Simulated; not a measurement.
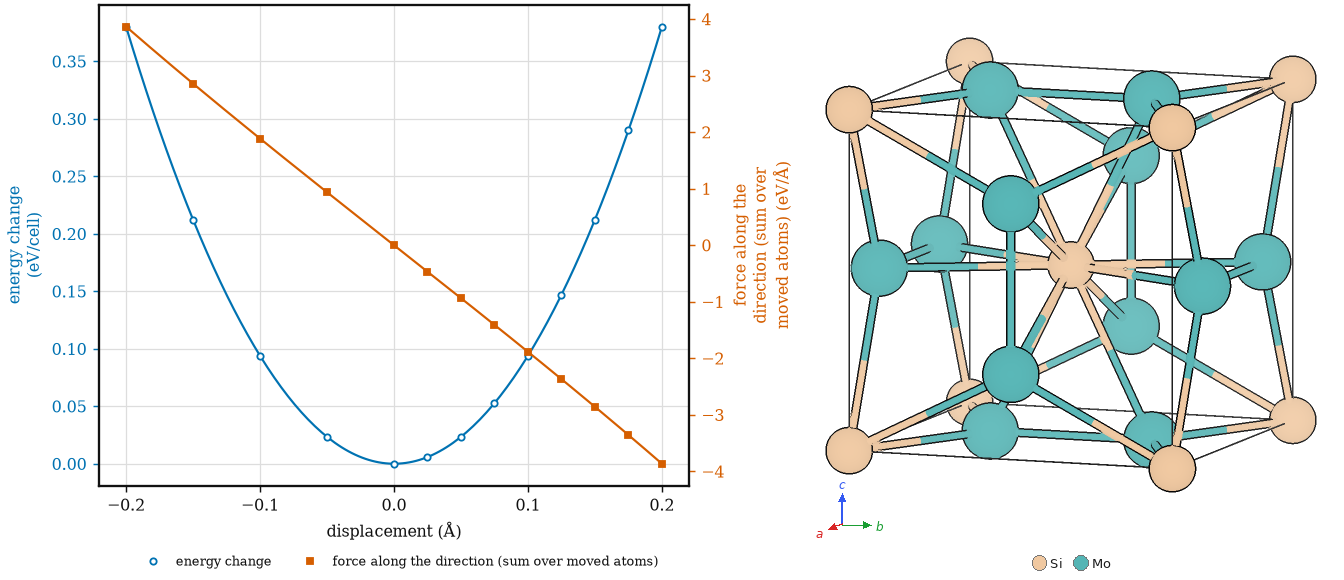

Figure. Energy change and force along the direction (sum over moved atoms) against displacement for SiMo₃, space group Pm-3n (No. 223). The cell is drawn beside the plot.

The points at displacement −0.15, −0.05, 0.1 and 0.2 follow from computed ones by symmetry.

The energy rises on both sides of the starting structure, which is therefore the lowest of these points. The energy change is 0.3802 eV/cell at displacement −0.200 Å and 0.3802 eV/cell at 0.200 Å; the lowest computed point is at displacement 0.000 Å (0.0000 eV/cell). The force along the direction (sum over moved atoms) falls from 3.87 eV/Å at displacement −0.200 Å to −3.87 eV/Å at 0.200 Å, and changes sign near 0.000 Å. The harmonic force constant k (E = k x²/2 near the start) is 18.7 eV/Å².

Method: all atoms of one element of a crystal moved along a line, all else fixed, by plane-wave density functional theory with PAW datasets, free energies less that of the undisturbed cell; scalar-relativistic. Level: PBEsol, no spin polarisation.

- wave cutoff: 420 eV
- k mesh: 8×8×8
- occupations: Gaussian
- smearing width: 0.15 eV
- k shift: (0, 0, 0) (mesh steps)
- start: relaxed
- moved element: Si
- direction: (0.5774, 0.5774, 0.5774) (Cartesian unit vector)

The given structure:
```
CELL_PARAMETERS angstrom
4.86159 0.00000 0.00000
0.00000 4.86159 0.00000
0.00000 0.00000 4.86159
ATOMIC_POSITIONS crystal
Si 0.00000 0.00000 0.00000
Si 0.50000 0.50000 0.50000
Mo 0.25000 0.00000 0.50000
Mo 0.50000 0.75000 0.00000
Mo 0.75000 0.00000 0.50000
Mo 0.50000 0.25000 0.00000
Mo 0.00000 0.50000 0.75000
Mo 0.00000 0.50000 0.25000
```

Timing: 9 of the runs behind this (PBEsol single point; inputs of 8 atoms) needed 15 to 28 s of wall time each (median 19 s), on 2 threads of AMD EPYC (Zen 3) or Intel Xeon Platinum 8488C (Sapphire Rapids). Launch command: `dft run input.yaml --threads 2 --pin off --max-ram 5120MiB --backend cpu --events-out ev --progress --plain --runs-dir out`. The hosts were shared, so the times are rough. The program was a development build.
